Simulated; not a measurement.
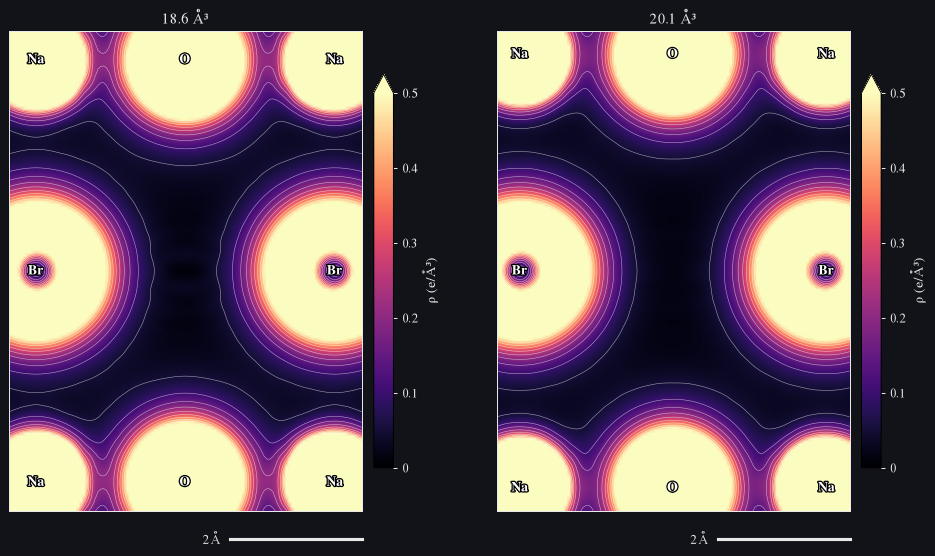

Na$_{3}$BrO. The valence electron density of cells scaled evenly to different volumes (given per atom above each panel), on the (11̄0) plane of each (indices in the axes of the cell below), at one length scale and on one colour scale.

A structure from a database of computed crystals, not necessarily the ambient phase.

These are results of DFT PBE, scalar-relativistic, plane waves, PAW, not measurements.

In a PAW calculation such maps are meaningful between the atoms, not at the nuclei.

The largest cell:

```cif
data_structure
_symmetry_space_group_name_H-M 'P 1'
_symmetry_Int_Tables_number 1
_cell_length_a 4.6519
_cell_length_b 4.6519
_cell_length_c 4.6519
_cell_angle_alpha 90.000
_cell_angle_beta 90.000
_cell_angle_gamma 90.000
_cell_volume 100.67
loop_
_atom_site_label
_atom_site_type_symbol
_atom_site_fract_x
_atom_site_fract_y
_atom_site_fract_z
_atom_site_occupancy
Na1 Na 0.00000 0.50000 0.50000 1
Na2 Na 0.50000 0.00000 0.50000 1
Na3 Na 0.50000 0.50000 0.00000 1
Br1 Br 0.00000 0.00000 0.00000 1
O1 O 0.50000 0.50000 0.50000 1
```

| volume (Å³/atom) | Na–O contact in the plane (Å) | ρ at its midpoint (e/Å³) | pressure (GPa) | gap on the mesh (eV) | 
| --- | --- | --- | --- | --- |
| 18.63 | 2.267 | 0.222 | 1.7 | 2.03 | 
| 19.55 | 2.303 | ? | ? | ? | 
| 20.13 | 2.326 | 0.194 | −0.9 | 1.80 | 

Q: Estimate the missing row, and compare with the calculation.

A: Over the known rows ln ρ falls by 2.29 per Å of Na–O distance (the line through the two), which gives 0.204 e/Å³ at 2.303 Å; the calculation gives 0.203 e/Å³. For the pressure, a straight line in volume between the neighbouring rows gives 0.1 GPa; the calculation gives 0.0. For the gap on the mesh, a straight line in volume between the neighbouring rows gives 1.89 eV; the calculation gives 1.88.

Cost: 3 timed runs behind this (PBE single point; inputs of 5 atoms) took 5.9 to 61 s of wall time each, on one thread of Arm Neoverse N1. Launch command: `dft run input.yaml --threads 1 --pin off --max-ram 2560MiB --backend cpu --events-out ev --progress --plain --runs-dir out`. The hosts were shared with other jobs. The program was a development build.
